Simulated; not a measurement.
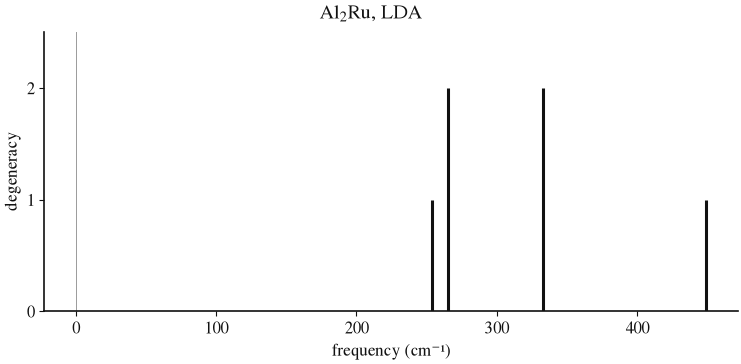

The picture above shows the zone-centre optical phonon frequencies (the three acoustic modes are left out) for Al₂Ru, space group I4/mmm (No. 139).

Starting cell:
```cif
data_structure
_symmetry_space_group_name_H-M 'P 1'
_symmetry_Int_Tables_number 1
_cell_length_a 4.7125
_cell_length_b 4.7125
_cell_length_c 4.7125
_cell_angle_alpha 141.569
_cell_angle_beta 141.569
_cell_angle_gamma 55.478
_cell_volume 40.13
loop_
_atom_site_label
_atom_site_type_symbol
_atom_site_fract_x
_atom_site_fract_y
_atom_site_fract_z
_atom_site_occupancy
Al1 Al 0.65892 0.65892 0.00000 1
Al2 Al 0.34108 0.34108 0.00000 1
Ru1 Ru 0.00000 0.00000 0.00000 1
```

How it was computed, with an electronic-structure code: harmonic phonon frequencies at the zone centre with atoms at rest in the given cell, without the long-range term of polar modes, the three translations left out, imaginary frequencies are negative; plane waves with PAW datasets, Γ-centred k mesh. Level: LDA, no spin polarisation.

wave cutoff 420 eV; k mesh 18×18×18; occupations Fermi–Dirac; smearing width 0.15 eV; pressure 0 GPa; phonon method linear response.

This calculation gives: highest mode 449.4 cm⁻¹ and lowest optical mode 254.2 cm⁻¹.

Now the cell is compressed by 2.0 % in volume, to 13.11 Å³/atom. What happens?

The highest mode rises from 449.4 to 461.4 cm⁻¹ (+2.7 %) and the lowest optical mode rises from 254.2 to 265.8 cm⁻¹ (+4.6 %). The shift of the highest mode amounts to a Grüneisen parameter of 1.30.

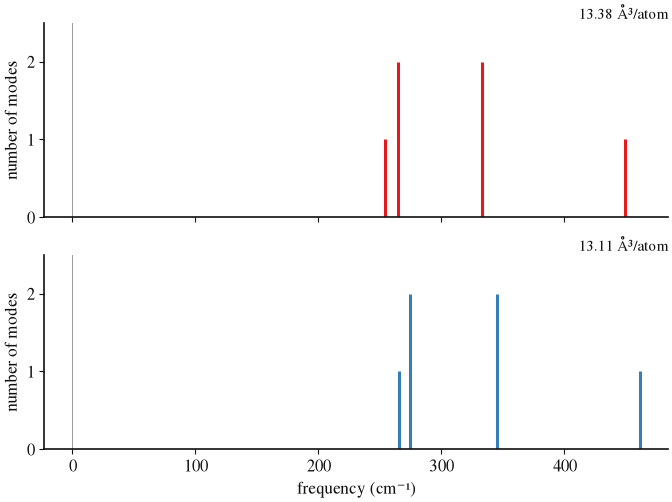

The two results together.

For both, limits of the calculation: metal sensitive to the k mesh.

Of two timed runs behind this (LDA phonon), the shorter took 87 s of wall time and the longer 88 s, on one thread of AMD EPYC 9R45 (Zen 5). Launch command: `dft run input.yaml --threads 1 --pin off --max-ram 3072MiB --backend cpu --events-out ev --progress --plain --runs-dir out`. The hosts were shared, and the program was a development build.
